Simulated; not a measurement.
# MgGeP$_{2}$: what the fields show

Input file:

```
crystal:
  lattice:
    - [-2.8796417686, 2.8796417686, 5.3120331278]
    - [2.8796417686, -2.8796417686, 5.3120331278]
    - [2.8796417686, 2.8796417686, -5.3120331278]
  atoms:
    - { symbol: Ge, position: [0.75, 0.25, 0.5] }
    - { symbol: Ge, position: [0.0, 0.0, 0.0] }
    - { symbol: P, position: [0.65543686, 0.125, 0.03043686] }
    - { symbol: P, position: [0.09456314, 0.625, 0.96956314] }
    - { symbol: P, position: [0.375, 0.34456314, 0.46956314] }
    - { symbol: P, position: [0.875, 0.90543686, 0.53043686] }
    - { symbol: Mg, position: [0.25, 0.75, 0.5] }
    - { symbol: Mg, position: [0.5, 0.5, 0.0] }
hamiltonian:
  xc: pbesol
  pseudopotentials: { kind: paw }
kpoints:
  mp_grid: { grid: [5, 5, 5] }
scf:
  occupations: { method: fermi_dirac, width: 0.05 }
output:
  forces: true
  stress: true
  eigenvalues: true
  write_density: true
  write_potential: true
  elf: true
  volumetric_format: npy
relax:
  f_tol: 0.01
  max_steps: 40
  cell: { stress_tol: 0.05 }
```

Launched as:

```sh
dft run input.yaml --threads 4 --pin off --max-ram 11264MiB --backend cpu --events-out ev --progress --plain --runs-dir out
```

Below, planes, directions and counts refer to the conventional cell (a = 5.77 Å, b = 5.77 Å, c = 10.55 Å, α = 90.00°, β = 90.00°, γ = 90.00°).

The fields are those of the run's last geometry, not of the input's.

Space group I-42d; a structure from a database of computed crystals, not necessarily the ambient phase.

The calculation used Kohn-Sham DFT of a periodic cell, PBEsol, built-in PAW.

The density is the valence pseudo-density of a PAW calculation; it isn't the true density close to the nuclei.

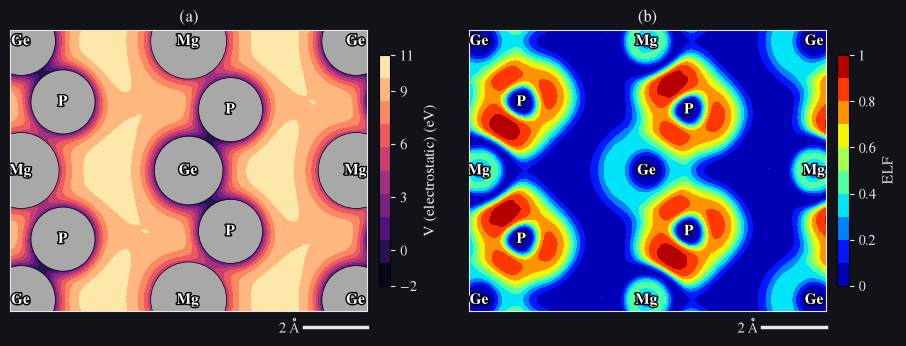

Figure 1. (a) electrostatic potential energy of an electron; (b) ELF on the (11̄0) plane of the conventional cell. Grey discs cover the atomic cores in the potential map.

Describe what can be read from this map.

Atoms in the plane: Ge, P and Mg.
Ge–P (2.33 Å): the ELF peaks at about 0.90 in the valence shell of P, 1.0 Å from its nucleus, and is about 0.80 at the midpoint.
Mg–P (2.53 Å): the ELF peaks at about 0.95 in the valence shell of P, 1.0 Å from its nucleus, and is about 0.90 at the midpoint.
Outside the cores the potential energy rises away from the atoms and is highest about 2.3 Å from the nearest atoms; its zero is arbitrary.

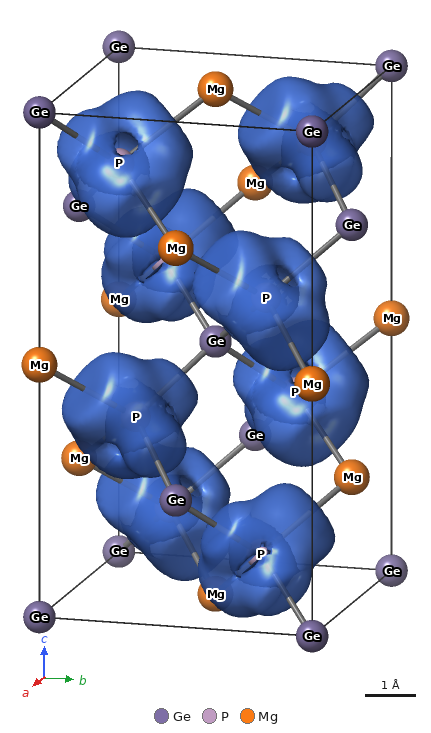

Figure 2. Isosurface of the ELF at 0.7 (blue), seen slightly off an axis. Core shells and regions of very low density are left out. Sticks mark near contacts.

What do the ELF domains correspond to?

The surface consists of eight regions on P in which the atom's valence shell and bonds are merged, counted in one cell of 16 atoms. Regions shared between cells count once.

Does the calculation give a band gap?

It is gapped, with a Kohn–Sham gap of 1.3 eV on the k-point mesh (the band edges may lie off the mesh, which would make the gap smaller).

Timing: the PBEsol cell relaxation behind this (8 atoms in its input) took 14 s of wall time on 4 threads of Arm Neoverse V2, with a peak memory of 0.55 GiB. The host was shared with other jobs. The program was a development build.
